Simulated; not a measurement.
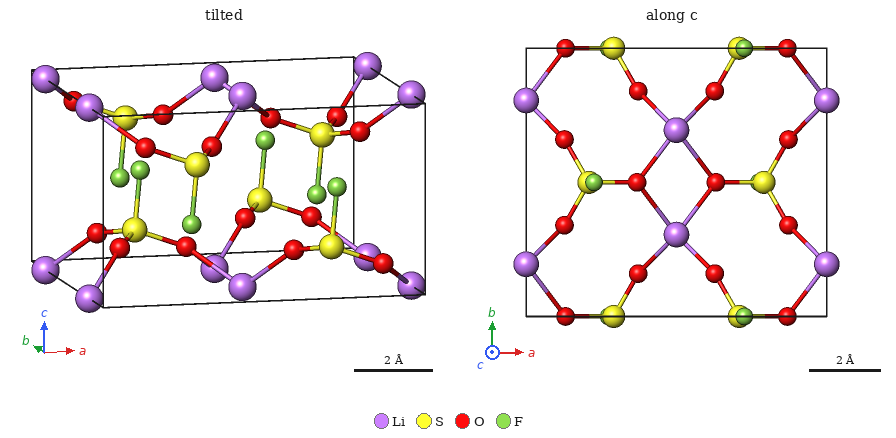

Shown here is a ball-and-stick view of the crystal, taken slightly off an axis and along the c axis. The parallelepiped is the conventional unit cell. Cell: a = 8.54 Å, b = 7.62 Å, c = 4.98 Å, α = 90.00°, β = 90.00°, γ = 90.00°.

Note that this is a structure as deposited in the Crystallography Open Database, scaled to 100.2 % of the listed volume, and that it hasn't been relaxed. It was the input of a calculation with the program.

### Describe the arrangement of the atoms.

It has the composition LiSO$_{3}$F. It takes space group C2/m (No. 12) on a base-centred monoclinic lattice. With Z = 4, the cell contains 4 Li, 4 S, 12 O, 4 F. The neighbours of Li are four O in a distorted tetrahedral arrangement at about 1.9 to 2.0 Å. The S atoms are each bonded to three O and one F in a distorted tetrahedral arrangement (about 1.4 Å to O, 1.6 Å to F). Each F has one S at about 1.6 Å. O takes two kinds of site: 8j with one Li and one S in a bent arrangement (about 1.9 Å to Li, 1.4 Å to S); 4i with two Li and one S (about 2.0 Å to Li, 1.5 Å to S). The contacts within bonding distance build LiSO3F layers parallel to (001).

All computed values are from DFT, PAW plane waves, PBE. Settings: plane waves up to 420 eV, k-points about 0.25 Å⁻¹ apart, Fermi-Dirac smearing of 0.1 eV, no spin polarisation.

### Does it come out as a metal, or with a gap?

An insulator at this level, with a gap of 6.13 eV on the k-mesh.

### Estimate the Bader charges.

Li +0.91 e; S +4.02 e; O -1.40 e; F -0.72 e.

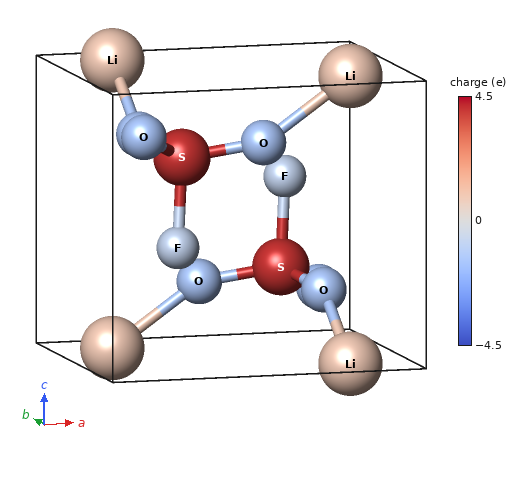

The atoms coloured by those charges. The run's cell of 12 atoms is drawn, so axes and origin can differ from the first picture.

### Is the structure in equilibrium?

No. The largest force is 1.71 eV/Å, on O. The pressure is 5.9 GPa, so the cell would expand.

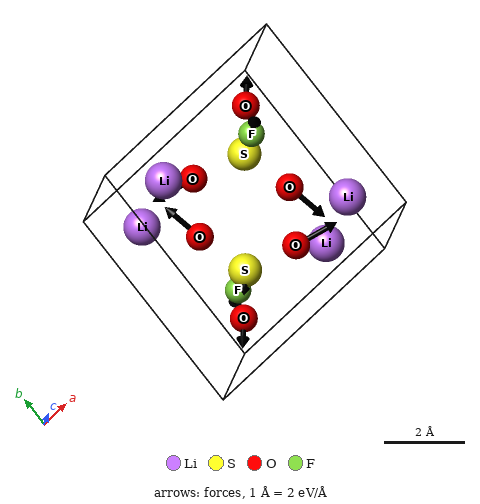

The forces as arrows. The run's cell of 12 atoms is drawn, so axes and origin can differ from the first picture.

The run behind this (12 atoms in its input) needed 1.8 min of wall time on one thread of Intel Xeon 6975P-C (Granite Rapids). The command was `dft run input.yaml --threads 1 --pin off --max-ram 2560MiB --backend cpu --events-out ev --progress --plain --runs-dir out`. The host was shared, so the time is rough. The program was a development build.
